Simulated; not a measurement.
Start from this file.

```xyz
6
Lattice="4.6023 0.0000 0.0000 0.0000 4.6023 0.0000 0.0000 0.0000 6.9112" Properties=species:S:1:pos:R:3 pbc="T T T"
Ca    0.0000    0.0000    0.0000
Cl    0.0000    2.3012    1.7278
Cl    2.3012    0.0000    1.7278
Ca    2.3012    2.3012    3.4556
Cl    2.3012    0.0000    5.1834
Cl    0.0000    2.3012    5.1834
```

Summarise the structure in words.

Its composition is CaCl2. Space group I4/mmm (No. 139), lattice body-centred tetragonal. Content of the cell: 2 Ca, 4 Cl (Z = 2). The polyhedra are CaCl8 cubes; they share edges. Ca bonds to eight Cl in a cubic arrangement at 2.88 Å. Each Cl has four Ca in a tetrahedral arrangement at 2.88 Å. The bonds build a three-dimensional framework.

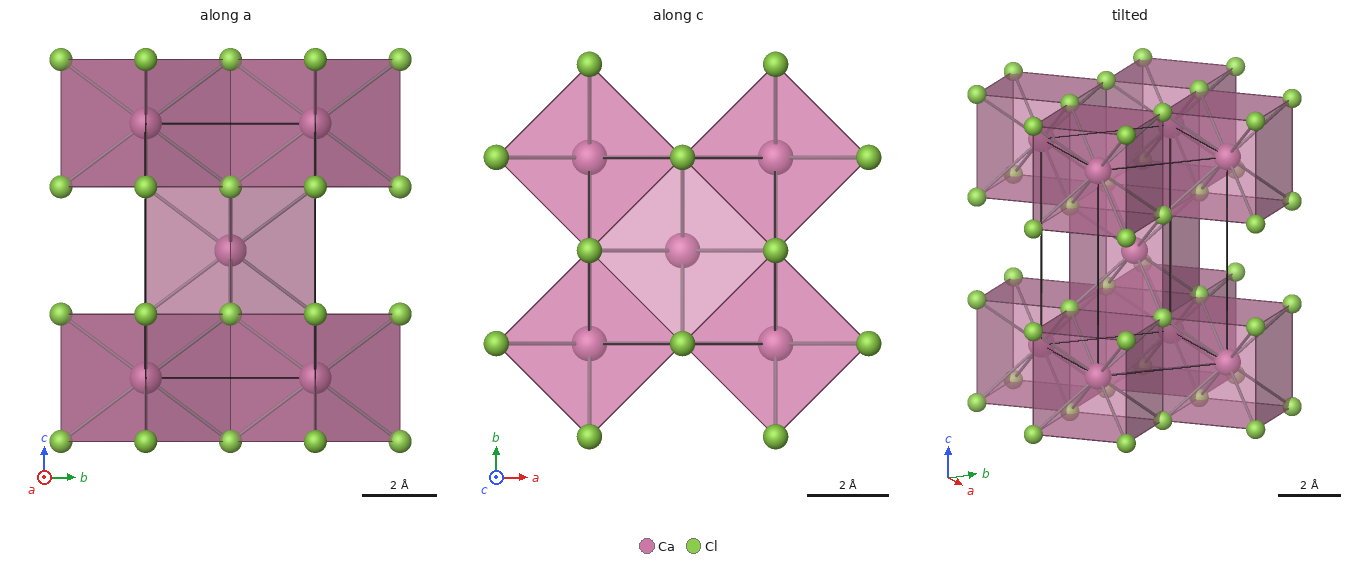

We look at a polyhedral model of the crystal along the a axis, along the c axis and slightly off an axis. The conventional unit cell is drawn as a box. Some atoms of the next cells are drawn as well. Colours: calcium pink, chlorine green.

Provenance: a structure listed in the Materials Project. The cell was then strained or its atoms displaced on purpose. It was run through an electronic-structure code as a DFT input.

Timing: the PBEsol single point behind this (3 atoms in its input) took 1.6 s on one thread (processor not recorded). The program was a development build.
